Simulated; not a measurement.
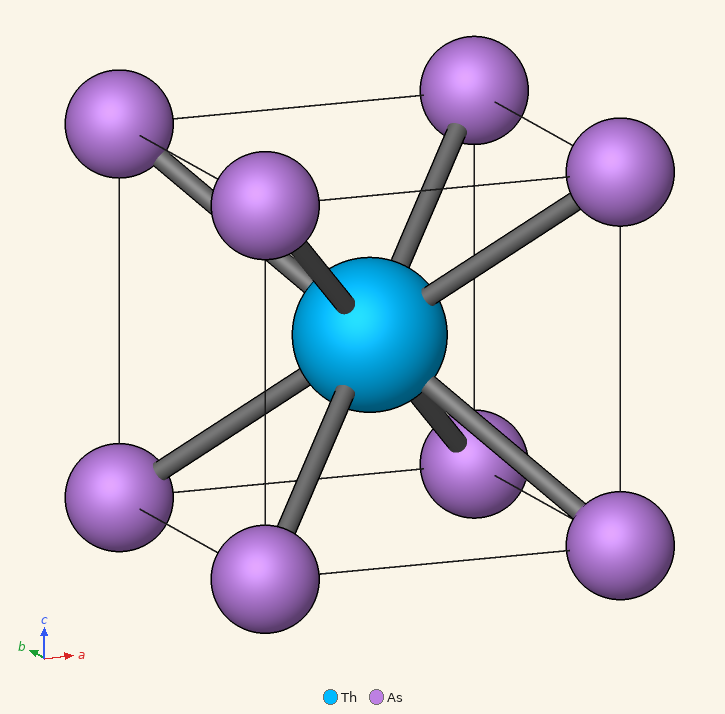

Ball-and-stick representation of a periodic structure, projected slightly off an axis. Atoms at the boundary of the conventional unit cell (the box) are drawn once for each face, edge or corner they touch.

Cell parameters: a = 3.712 Å, b = 3.712 Å, c = 3.712 Å, α = 90.00°, β = 90.00°, γ = 90.00°.

Treated as bonds: As–Th up to 4.05 Å (cut-off distances).

**What ratio of elements does the structure have?**

ThAs. The cell holds 1 Th, 1 As, counting shared atoms by their share.

**Which of the 230 space groups is it?**

Pm-3m (No. 221), with Th on 1b and As on 1a.

**Give the prototype.**

Caesium chloride (CsCl, B2) type.

**What are the neighbours of Th?**

Each Th has eight As in a cubic arrangement at about 3.2 Å.

**What extended units do the bonds make?**

The bonds build a three-dimensional framework.

Its origin is a structure listed in the Materials Project. The cell was then strained or its atoms displaced on purpose. An electronic-structure calculation with the program was run on it.

At this level of theory the cell isn't at rest (stretched, at -8 GPa), so its distances can differ from those at equilibrium, the more so the softer the solid.

A run of the calculation behind this (2 atoms in its input) took 3.6 s of wall time on one thread (processor not recorded). The program was a development build.
